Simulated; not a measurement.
A series of calculations on TiRh

Part 1: Relaxation

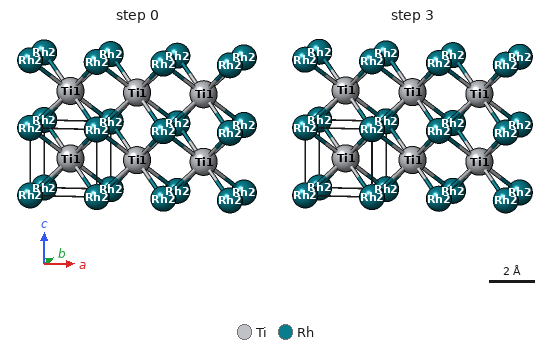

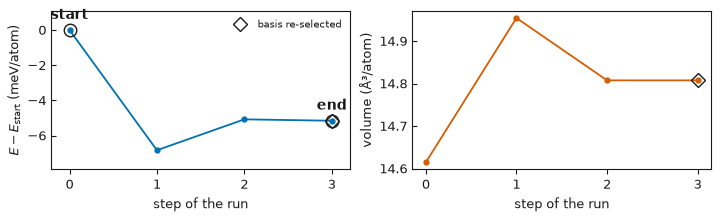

First and last geometry of a relaxation of a crystal of TiRh (set up in Pm-3m), with the history of the run. A ball-and-stick model of the cell of the calculation, repeated 3 × 1 × 2 with one cell outlined, seen slightly off an axis.

Case: relaxed at 3 GPa.

These are results of DFT PBE, scalar-relativistic, plane waves, PAW, not measurements. Set-up: plane-wave cutoff 420 eV; k-point mesh 14 × 14 × 14; occupations gaussian; smearing width 0.1 eV; target pressure 3 GPa; no spin polarisation; cell and atoms relaxed; force threshold 0.008 eV/Å; at most 50 steps.

> Read the history and describe the run.

It converged. The atoms keep their places relative to the cell (all moves are under 0.005 Å). The drawn cell changes as follows: a = b = c 3.080 → 3.094 Å (+0.4 %); the volume changes by +1.3 %. Some distances before and after: Ti1–Ti1 3.080 → 3.094 Å, Ti1–Rh2 2.668 → 2.679 Å. The space group stays Pm-3m (No. 221). The energy falls by 5.2 meV per atom in 2 accepted moves (3 points after the start). With the target pressure of 3 GPa, the enthalpy E + pV changes by −1.5 meV per atom. All forces vanish by symmetry, so only the cell relaxes. The pressure goes from 5.65 to 2.95 GPa. The SCF was repeated once at an unchanged geometry on a basis and grid sized afresh for the cell, which shifted the energy by 0.1 meV per atom at most. The run took of the order of 18 core-seconds on a shared host.

```
step  E − E(0), meV/atom  pressure, GPa  volume, Å³/atom                      note
   0                0.00           5.65           14.615                          
   1               -6.83           1.03           14.954                          
   2               -5.08           2.96           14.807                          
   3               -5.16           2.95           14.807  same geometry, new basis
```

Part 2: Relaxation

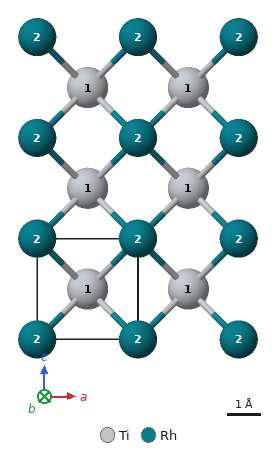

Crystalline TiRh (set up in Pm-3m), before the relaxation. Style: ball-and-stick. Shown: the cell of the calculation, repeated 2 × 1 × 3 with one cell outlined, along the b axis.

Method: DFT PBEsol, scalar-relativistic, plane waves, PAW.

The input:
```yaml
crystal:
  lattice:
    - [3.115202, 0.0, 0.0]
    - [0.0, 3.115202, 0.0]
    - [0.0, 0.0, 3.115202]
  atoms:
    - { symbol: Ti, position: [0.5, 0.5, 0.5] }
    - { symbol: Rh, position: [0.0, 0.0, 0.0] }
basis:
  ecutwfc: 420
kpoints:
  mp_grid: { grid: [14, 14, 14] }
hamiltonian:
  xc: pbesol
scf:
  occupations: { method: gaussian, width: 0.1 }
output:
  forces: true
  stress: true
  eigenvalues: true
relax:
  adjacent_minimum: "off"
  f_tol: 0.005
  max_steps: 80
  cell: { stress_tol: 0.05 }
```

> What does the optimiser find from here?

Over 3 accepted moves (4 points after the start) the energy falls by 16.7 meV per atom. All forces vanish by symmetry, so only the cell relaxes. Pressure: −8.11 GPa at the start and 0.00 GPa at the end. The SCF was repeated once at an unchanged geometry on a basis and grid sized afresh for the cell, which shifted the energy by 0.2 meV per atom at most. No atom moves by more than 0.005 Å relative to the cell. Cell: a = b = c 3.115 → 3.071 Å (−1.4 %). Volume −4.2 %. Near-neighbour distances that change, for instance: Ti1–Ti1 3.115 → 3.071 Å, Ti1–Rh2 2.698 → 2.659 Å. The space group stays Pm-3m (No. 221). The run took roughly 19 core-seconds on a shared host.

Step by step:

```json
{"step": "0", "E − E(0), meV/atom": "0.00", "pressure, GPa": "-8.11", "volume, Å³/atom": "15.116", "note": ""}
{"step": "1", "E − E(0), meV/atom": "-1.85", "pressure, GPa": "8.97", "volume, Å³/atom": "13.913", "note": ""}
{"step": "2", "E − E(0), meV/atom": "-16.85", "pressure, GPa": "-0.59", "volume, Å³/atom": "14.520", "note": ""}
{"step": "3", "E − E(0), meV/atom": "-16.94", "pressure, GPa": "-0.01", "volume, Å³/atom": "14.479", "note": ""}
{"step": "4", "E − E(0), meV/atom": "-16.74", "pressure, GPa": "0.00", "volume, Å³/atom": "14.479", "note": "same geometry, new basis"}
```

The end point in the same view:

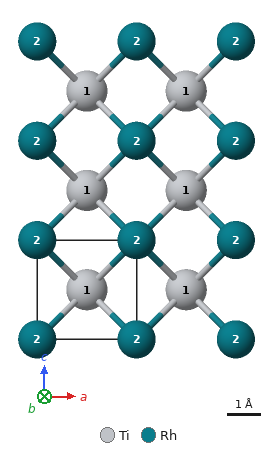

Part 3: A change

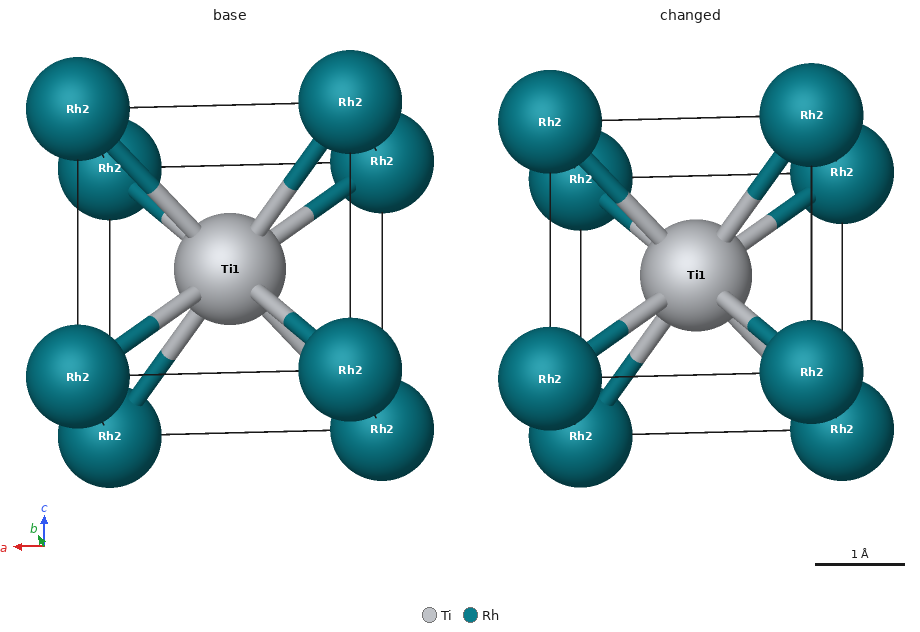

Left: solid TiRh (set up in Pm-3m). Right: the same structure after one change, at the same scale. The picture is a ball-and-stick view of the cell of the calculation, seen from a free direction.

Level of theory: DFT PBE, scalar-relativistic, plane waves, PAW. Set-up: plane-wave cutoff 420 eV; k-point mesh 14 × 14 × 14; occupations gaussian; smearing width 0.1 eV; no spin polarisation.

The crystal is put under a hydrostatic pressure of 30 GPa. Cell and atoms are relaxed at that pressure.

How do the computed properties respond?

Answer. The energy rises by 145 meV per atom. Pressure: 0.0 GPa before, 30.0 GPa after. The drawn cell changes as follows: a = b = c 3.110 → 2.985 Å (−4.0 %); the volume changes by −11.5 %. The atoms keep their places relative to the cell (all moves are under 0.005 Å). Some distances before and after: Rh–Ti 2.693 → 2.585 Å. The space group stays Pm-3m (No. 221).

Part 4: Series

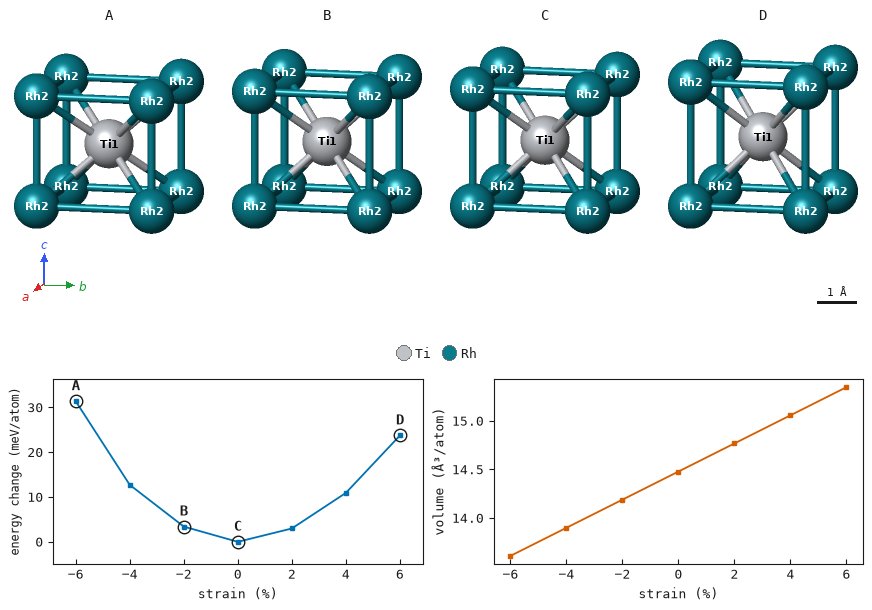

Members of a series of calculations on a crystal of TiRh (set up in Pm-3m), marked on the first curve. A ball-and-stick model of the cell of the calculation, seen slightly off an axis.

Level of theory: DFT PBEsol, scalar-relativistic, plane waves, PAW. Settings: plane-wave cutoff 420 eV; k-point mesh 14 × 14 × 14; occupations gaussian; smearing width 0.1 eV; no spin polarisation.

Which kind of strain is it, and how does the structure respond?

Strain along c alone, the other axes held, atoms relaxed. A (strain −6.0 %): energy change 31.4 meV/atom, volume 13.61 Å³ per atom. B (strain −2.0 %): energy change 3.4 meV/atom, volume 14.19 Å³ per atom. C (strain 0.0 %): energy change 0.0 meV/atom, volume 14.48 Å³ per atom. D (strain 6.0 %): energy change 23.7 meV/atom, volume 15.35 Å³ per atom. The rest compares A with D. Cell: a = b unchanged at 3.071 Å, c 2.887 → 3.255 Å (+12.8 %). Volume +12.8 %. Some distances before and after: Ti–Ti 2.887 → 3.255 Å, Rh–Rh 2.887 → 3.255 Å, Rh–Ti 2.607 → 2.714 Å.

Hardware for the timed runs behind this: 1 to 2 threads of Arm Neoverse V1 (where recorded). Some machines were shared with other jobs. The program was a development build.
